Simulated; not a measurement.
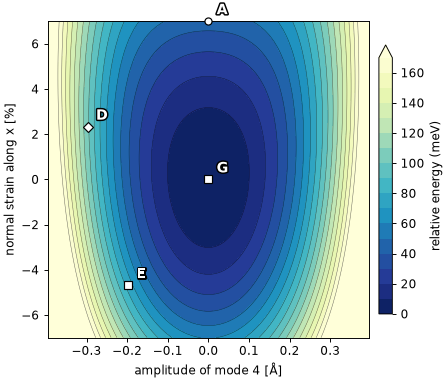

TlI (Pm-3m, No. 221; 2 atoms in the cell). The energy is mapped over a normal mode and a strain (zone-centre modes of the 2-atom cell of this scan) (x, y and z along the cube axes). Coordinates scanned: (1) amplitude of mode 4 (50 cm⁻¹), largest displacement in the unstrained cell; (2) normal strain along x. Nothing is relaxed (the pattern is fixed in fractional coordinates). The grid has 9 × 7 points; 35 points were computed and 28 follow by symmetry. Points are written as (first, second). Energies: meV per cell, counted from the lowest grid point. The band gap closes in part of the range. Computed with DFT LDA+D3(BJ), scalar-relativistic, plane waves, PAW. Settings: cutoff 420 eV, k-mesh 8×8×8, gaussian smearing 0.05 eV, no spin polarisation.

The picture shows filled contours, one colour for all values above the top of the scale, lettered points. Between grid points the surface is interpolated.

**Is G the lowest point of the computed grid?**

Yes. G, at (0.000 Å, 0.00 %), has the lowest energy of the grid.

**Rank the lettered points by energy, lowest first.**

G (0 meV), A (45 meV), E (76 meV), D (102 meV).

**What kind of point is each of D, E, G: minimum, saddle, maximum or slope?**

D: on a slope; E: on a slope; G: minimum. (In these two coordinates alone; a stationary point may lie a little off the grid point.)

Timing: the run behind this (2 atoms in its input) took 8.7 min of wall time on one thread of Arm Neoverse N1. Launch command: `dft run input.yaml --threads 1 --pin off --max-ram 2048MiB --backend cpu --events-out ev --progress --plain --runs-dir out`. The host was shared, so the time is rough. The program was a development build.
